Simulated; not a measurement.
## A series of single points on ZnSe

System: ZnSe (4 atoms in the cell).
Method: Kohn-Sham DFT of a periodic cell, PBE, built-in PAW, no spin polarisation.

The 5 runs differ only in the geometry, by an even scaling of the cell at fixed fractional positions. The structure derives from a Materials Project entry.

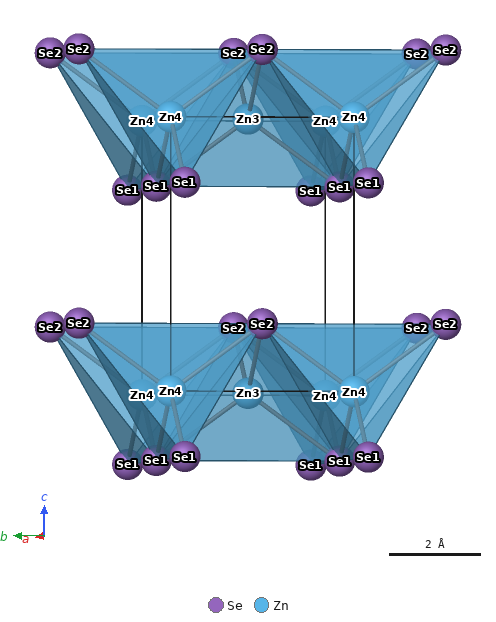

Figure 1. The structure of run 3 (polyhedral view of the cell of the calculation, seen at an oblique angle; polyhedra are completed across the faces of the cell; atoms are numbered from 1 in the order of the input).

### Input of run 3
```yaml
crystal:
  lattice:
    - [4.107702, 0.0, 0.0]
    - [0.0, 4.107702, 0.0]
    - [0.0, 0.0, 6.07035]
  atoms:
    - { symbol: Se, position: [0.5, 0.0, 0.75372] }
    - { symbol: Se, position: [0.0, 0.5, 0.24628] }
    - { symbol: Zn, position: [0.5, 0.5, 0.0] }
    - { symbol: Zn, position: [0.0, 0.0, 0.0] }
hamiltonian:
  xc: pbe
  pseudopotentials: { kind: paw }
kpoints:
  mp_grid: { grid: [7, 7, 5] }
scf:
  occupations: { method: fermi_dirac, width: 0.05 }
output:
  forces: true
  stress: true
  eigenvalues: true
```

Command:
```bash
dft run input.yaml --threads 2 --pin off --max-ram 5120MiB --backend cpu --events-out ev --progress --plain --runs-dir out
```

Run 2 differs from it as follows:
```diff
-    - [4.107702, 0.0, 0.0]
-    - [0.0, 4.107702, 0.0]
-    - [0.0, 0.0, 6.07035]
+    - [4.0801326995, 0.0, 0.0]
+    - [0.0, 4.0801326995, 0.0]
+    - [0.0, 0.0, 6.0296081684]
```

### Results, with one run withheld

| run | volume per atom (Å³) | free energy per atom, from the lowest run given (meV) | pressure (GPa) | gap on the mesh (eV) |
| --- | --- | --- | --- | --- |
| 1 | 24.582 | 5.79 | 2.07 | 2.01 |
| 2 | 25.094 | ? | ? | ? |
| 3 | 25.607 | 0.00 | −0.18 | 1.95 |
| 4 | 26.119 | 2.11 | −1.13 | 1.92 |
| 5 | 27.143 | 14.65 | −2.74 | 1.86 |

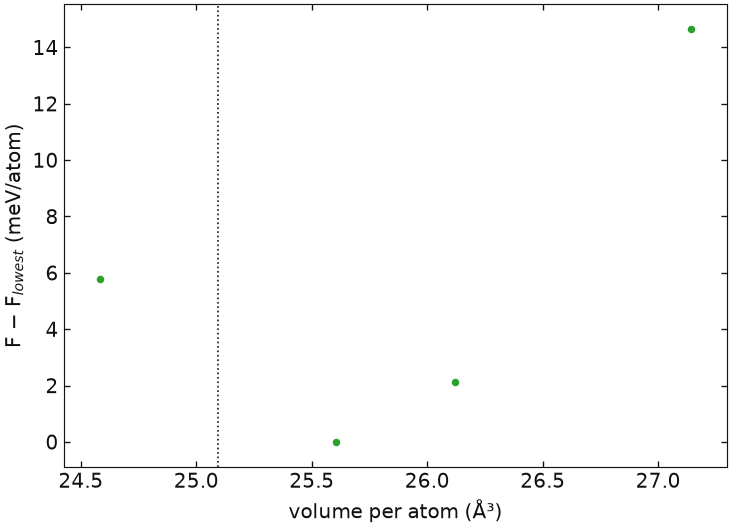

Figure 2. Free energy per atom of the runs given; the dotted line marks run 2.

Estimate the energy of run 2 from the others.

A quadratic polynomial in V^(−2/3) (the Birch–Murnaghan form), fitted to the 4 runs given, misses them by at most 0.01 meV per atom. With x = V^(−2/3) − 0.11443 Å⁻², it reads F = 0.56116 − 1270.1 x + 6.8171e+05 x² (meV per atom). At run 2 it gives 1.13 meV per atom, and the run itself gives 1.10. The slope of the fit gives a pressure −dF/dV of 0.88 GPa there, and the run prints 0.88 GPa. The fit has its minimum at 25.522 Å³ per atom, where V d²F/dV² gives 50.6 GPa. Cell shape and fractional positions are held, so this is the stiffness under even scaling; the relaxed bulk modulus wasn't computed and can be far lower in a crystal of layers, chains or molecules like this one. The gap on the mesh goes, without turning, from 2.01 eV in run 1 to 1.86 eV in run 5; run 2 has 1.98 eV. These are gaps of this functional on this mesh, which can miss the band edges; they aren't the measured gap.

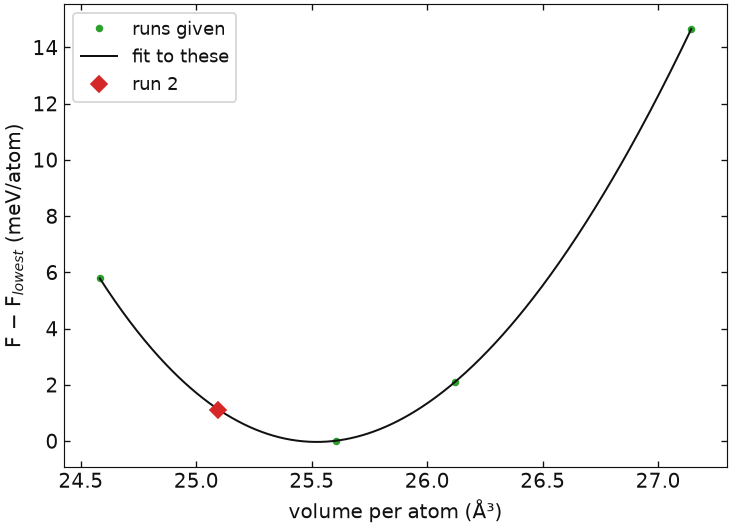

Figure 3. The fit and the withheld run.

### Output, shortened to warnings, some set-up lines, iterations and results (run 2)
```
Basis set: ecut = 420 eV, 1949 PW (Γ), exchange–correlation on 60×60×90 points (8 copies of the dense FFT grid, shifted against one another)
Symmetry: 16 space group operations
k-points: 30 of 245
Initial density: superposition of atomic densities (neutral atoms: chi_scale 0, normalization atom), corrected by the library's trained network
[...]
SCF iter   1: F=—  HF=-17578.431851 eV  |F-HF|=—  |Δ(HF+E_count)|=         —  Δρ=1.70e-3  dr2=8.45e-3  ethr=1.77e-3  ⟨swp⟩=6.2  Hψ=4442  notcnv=0
SCF iter   2: F=—  HF=-17578.430988 eV  |F-HF|=—  |Δ(HF+E_count)|=   8.63e-4  Δρ=7.88e-4  dr2=1.13e-3  ethr=1.51e-5  ⟨swp⟩=2.0  Hψ=1396  notcnv=0  defer=1
SCF iter   3: F=—  HF=-17578.430958 eV  |F-HF|=—  |Δ(HF+E_count)|=   3.02e-5  Δρ=2.89e-4  dr2=2.24e-4  ethr=2.02e-6  ⟨swp⟩=2.8  Hψ=1795  notcnv=0  defer=1
SCF iter   4: F=—  HF=-17578.430958 eV  |F-HF|=—  |Δ(HF+E_count)|=   4.05e-7  Δρ=1.58e-4  dr2=3.80e-5  ethr=4.00e-7  ⟨swp⟩=2.0  Hψ=1458  notcnv=0  defer=3
SCF iter   5: F=—  HF=-17578.430994 eV  |F-HF|=—  |Δ(HF+E_count)|=   3.59e-5  Δρ=9.91e-5  dr2=9.36e-6  ethr=6.78e-8  ⟨swp⟩=2.0  Hψ=1458  notcnv=0  defer=2
SCF iter   6: F=—  HF=-17578.430997 eV  |F-HF|=—  |Δ(HF+E_count)|=   3.24e-6  Δρ=4.23e-5  dr2=1.70e-6  ethr=1.67e-8  ⟨swp⟩=2.0  Hψ=1459  notcnv=0  defer=3
SCF iter   7: F=—  HF=-17578.431000 eV  |F-HF|=—  |Δ(HF+E_count)|=   2.81e-6  Δρ=7.53e-6  dr2=1.01e-7  ethr=1.79e-10  ⟨swp⟩=7.0  Hψ=5184  notcnv=0
SCF iter   8: F=-17578.431000 eV  HF=-17578.431000 eV  |F-HF|=4.42e-9  |Δ(HF+E_count)|=   1.35e-7  Δρ=1.47e-6  dr2=2.53e-9  ethr=1.79e-10  ⟨swp⟩=5.0  Hψ=4180  notcnv=0
SCF 1 converged in 8 iterations: F = -17578.431000 eV  dr2 = 2.53e-9
SCF converged after 8 iterations
Free energy (F): -17578.431000 eV
Harris-Foulkes:  -17578.431000 eV  (|F-HF|=4.42e-9)
Internal energy: -17578.431000 eV  (E = F + TS)
E sigma→0 (E₀):  -17578.431000 eV
Fermi energy:    6.480340 eV
--- Per-component energies (eV) ---
  E_band       = -831.565936
  E_kinetic    = 498.311127
  E_local      = -9918.576832  (includes V_loc(G=0)·N_el)
  E_nonlocal   = 38.237911
  E_hartree    = 4604.130211
  E_xc         = -482.125811
  E_vxc        = -299.337679  (∫ρ·V_xc dr)
  E_paw        = -7479.824862  (= ΣΔE_a)
  E_vpaw       = -358.459204  (= ΣTr[D̂ρ^β])
  E_aug_tail   = -0.001891  (compensation charges beyond the density's cutoff)
  E_ewald      = -4838.580854
  E_smearing   = -0.000000  (= −TS)
  E_closure    = -0.000000  (closes the sum)
  Σ components = -17578.431000   (vs F -17578.431000, Δ=0.00e0)
--- Forces (eV/Å), atoms counted from 1 ---
  atom   1  Se     0.00000000     0.00000000    -0.10929815
  atom   2  Se     0.00000000     0.00000000     0.10929815
  atom   3  Zn     0.00000000     0.00000000    -0.00000000
  atom   4  Zn     0.00000000     0.00000000     0.00000000
  max |Σ_I F_I| component: 0.00e0 eV/Å
--- Stress (GPa, compression-positive) ---
        0.909370       0.000000       0.000000
        0.000000       0.909370       0.000000
        0.000000       0.000000       0.834459
  P = ⅓ Tr σ = 0.8844 GPa (8.844 kbar)
```

Timing: 5 timed runs behind this (PBE single point; inputs of 4 atoms) took 6.2 to 7 s of wall time each (median 6.7 s), on 2 threads of Intel Xeon at 2.5 GHz (Skylake/Cascade Lake). The hosts were shared, and the program was a development build.
